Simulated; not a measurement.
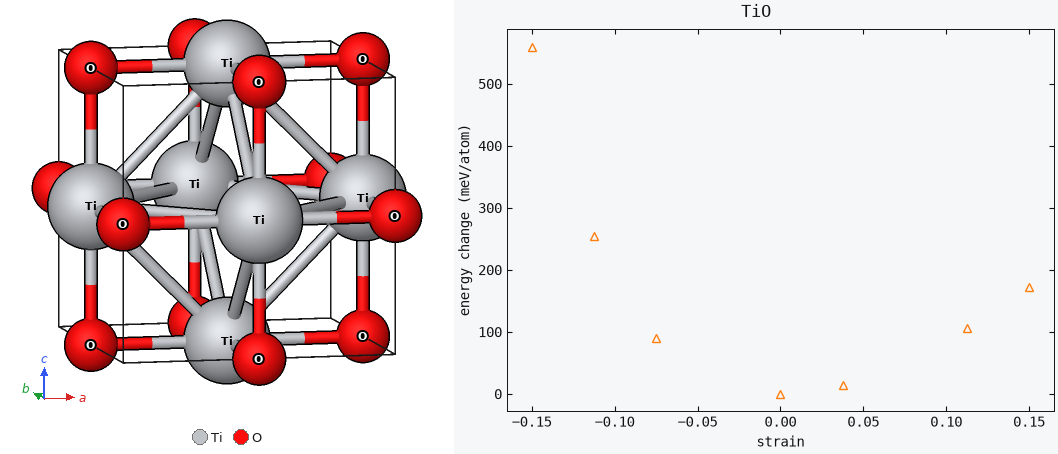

**Figure.** Energy change against strain for TiO, space group Pm-3m (No. 221). The cell is drawn beside the plot.

The energy rises on both sides of the starting structure, which is therefore the lowest of these points. The energy change is 560 meV/atom at strain −0.1500 and 173 meV/atom at 0.1500; the lowest computed point is at strain 0.0000 (0 meV/atom). The slope of stress against strain at the start, which at zero pressure is the clamped-ion constant C22, is 335 GPa. The tensile stress at start is −0.032 GPa.

Method: homogeneous strain of a crystal along one Voigt pattern with engineering shear, fractional coordinates fixed, by plane-wave density functional theory with PAW datasets, free energies less that of the undisturbed cell; scalar-relativistic. Level: PBEsol, no spin polarisation.

wave cutoff 420 eV; k mesh 12×12×12; occupations Gaussian; smearing width 0.15 eV; k shift (0, 0, 0) (mesh steps); start relaxed; strain pattern (0, 1, 0, 0, 0, 0) (xx yy zz yz xz xy with engineering shear).

Structure:
```
CELL_PARAMETERS angstrom
4.03351 0.00000 0.00000
0.00000 4.03351 0.00000
0.00000 0.00000 4.03351
ATOMIC_POSITIONS crystal
Ti 0.50000 0.50000 0.00000
Ti 0.00000 0.50000 0.50000
Ti 0.50000 0.00000 0.50000
O 0.00000 0.50000 0.00000
O 0.50000 0.00000 0.00000
O 0.00000 0.00000 0.50000
```

Limits of the calculation: no spin polarisation, a magnetic state may lie lower.

Run times: 7 of the runs behind this (PBEsol single point; inputs of 6 atoms) took 22 to 49 s of wall time each (median 41 s), on one thread of Intel Xeon at 2.5 GHz (Skylake/Cascade Lake). Launch command: `dft run input.yaml --threads 1 --pin off --max-ram 2560MiB --backend cpu --events-out ev --progress --plain --runs-dir out`. The hosts were shared with other jobs. The program was a development build.
